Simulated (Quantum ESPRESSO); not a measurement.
**A series of single points on ZnS**

System: ZnS (F-43m, 2 atoms in the cell).
Method: Kohn-Sham DFT of a periodic cell, r2SCAN, SG15 PBE 1.2, no spin polarisation (Quantum ESPRESSO 7.5).

The 7 runs differ only in the geometry, by an even scaling of the cell at fixed fractional positions. The structure derives from an entry of the Crystallography Open Database.

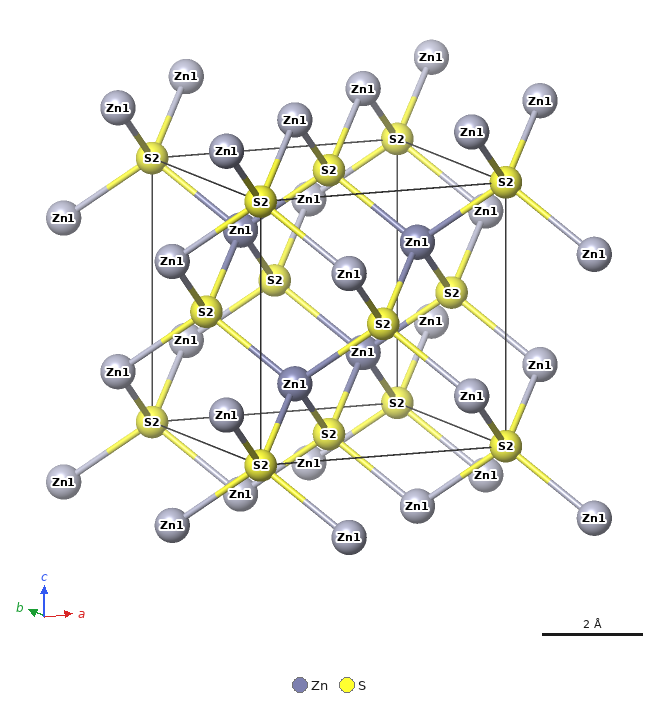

Figure 1. The structure of run 4 (ball-and-stick view of the cell 4 times as large as that of the calculation, set on its symmetry axes, seen slightly off an axis; neighbours outside the cell are drawn fainter; atoms are numbered from 1 in the order of the input). An atom can appear more than once, as a periodic image.

## Input of run 4
```
&CONTROL
  calculation = 'scf'
  prefix = 'pwscf'
  outdir = './tmp'
  pseudo_dir = './pseudo'
  tstress = .true.
  disk_io = 'nowf'
/
&SYSTEM
  ibrav = 0
  nat = 2
  ntyp = 2
  ecutwfc = 70
  nbnd = 20
  input_dft = 'r2scan'
  occupations = 'smearing'
  smearing = 'fd'
  degauss = 0.00367493
  nosym = .true.
  nr1 = 40
  nr2 = 40
  nr3 = 40
/
&ELECTRONS
  conv_thr = 1d-08
  electron_maxstep = 120
  mixing_beta = 0.5
/
ATOMIC_SPECIES
Zn    65.3800 Zn_ONCV_PBE-1.2.upf
S     32.0600 S_ONCV_PBE-1.2.upf
CELL_PARAMETERS angstrom
   0.0000000000    2.7020000000    2.7020000000
   2.7020000000    0.0000000000    2.7020000000
   2.7020000000    2.7020000000    0.0000000000
ATOMIC_POSITIONS crystal
Zn     0.7500000000    0.7500000000    0.7500000000
S      0.0000000000    0.0000000000    0.0000000000
K_POINTS automatic
7 7 7 0 0 0
```

Command:
```bash
OMP_NUM_THREADS=1 mpirun -n 2 pw.x -nk 2 -in pw.in > pw.out
```

Run 3 differs from it as follows:
```diff
-   0.0000000000    2.7020000000    2.7020000000
-   2.7020000000    0.0000000000    2.7020000000
-   2.7020000000    2.7020000000    0.0000000000
+   0.0000000000    2.6838652254    2.6838652254
+   2.6838652254    0.0000000000    2.6838652254
+   2.6838652254    2.6838652254    0.0000000000
```

## Results, with one run withheld

```tsv
run	volume per atom (Å³)	free energy per atom, from the lowest run given (meV)	pressure (GPa)	gap on the mesh (eV)
1	18.543	20.29	5.55	2.90
2	18.938	8.92	3.52	2.80
3	19.332	?	?	?
4	19.727	0.00	0.04	2.62
5	20.121	1.57	−1.45	2.53
6	20.516	6.64	−2.80	2.44
7	20.910	14.85	−4.01	2.36
```

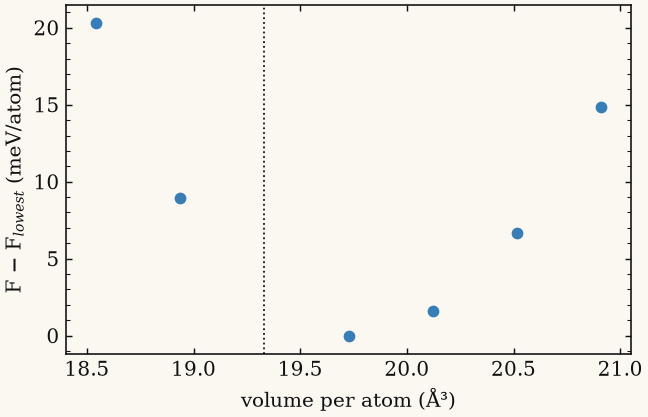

Figure 2. Free energy per atom of the runs given; the dotted line marks run 3.

Fit the runs given and predict run 3.

A cubic polynomial in V^(−2/3) (the Birch–Murnaghan form), fitted to the 6 runs given, misses them by at most 0.01 meV per atom. With x = V^(−2/3) − 0.13680 Å⁻², it reads F = −0.0056879 − 29.606 x + 5.7882e+05 x² + 2.3031e+05 x³ (meV per atom). At run 3 it gives 2.32 meV per atom, and the run itself gives 2.31. The slope of the fit gives a pressure −dF/dV of 1.78 GPa there, and the run prints 1.69 GPa. The two needn't agree exactly: the fit is approximate, and the printed stress is taken on a finite basis. The fit has its minimum at 19.758 Å³ per atom, where V d²F/dV² gives 78.1 GPa: the bulk modulus at this level, since symmetry fixes the shape and the positions. The gap on the mesh goes, without turning, from 2.90 eV in run 1 to 2.36 eV in run 7; run 3 has 2.71 eV. These are gaps of this functional on this mesh, which can miss the band edges; they aren't the measured gap.

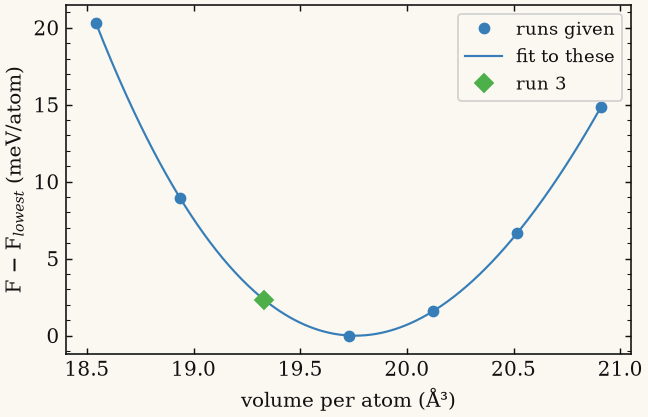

Figure 3. The fit and the withheld run.

## Some lines of the output (run 3)
```
[...]
     total energy              =    -421.00118798 Ry
     total energy              =    -421.01015193 Ry
     total energy              =    -421.01215663 Ry
     total energy              =    -421.01231319 Ry
     total energy              =    -421.01230668 Ry
     total energy              =    -421.01231078 Ry
     total energy              =    -421.01231102 Ry
     total energy              =    -421.01231110 Ry
     total energy              =    -421.01231112 Ry
     the Fermi energy is     9.3062 ev
!    total energy              =    -421.01231112 Ry
     The total energy is F=E-TS. E is the sum of the following terms:
     Computing stress (Cartesian axis) and pressure
          total   stress  (Ry/bohr**3)                   (kbar)     P=       16.87
```

Notes: Further notes kept with the run: potentials made for another functional. Points of doubt noted for this run: potentials made for another functional.

Cost: 7 timed runs behind this (r2SCAN single point; inputs of 2 atoms) took 2.4 to 2.7 min of wall time each (median 2.7 min), on 2 MPI ranks of Intel Xeon 6975P-C (Granite Rapids). The hosts were shared, so the times are rough.
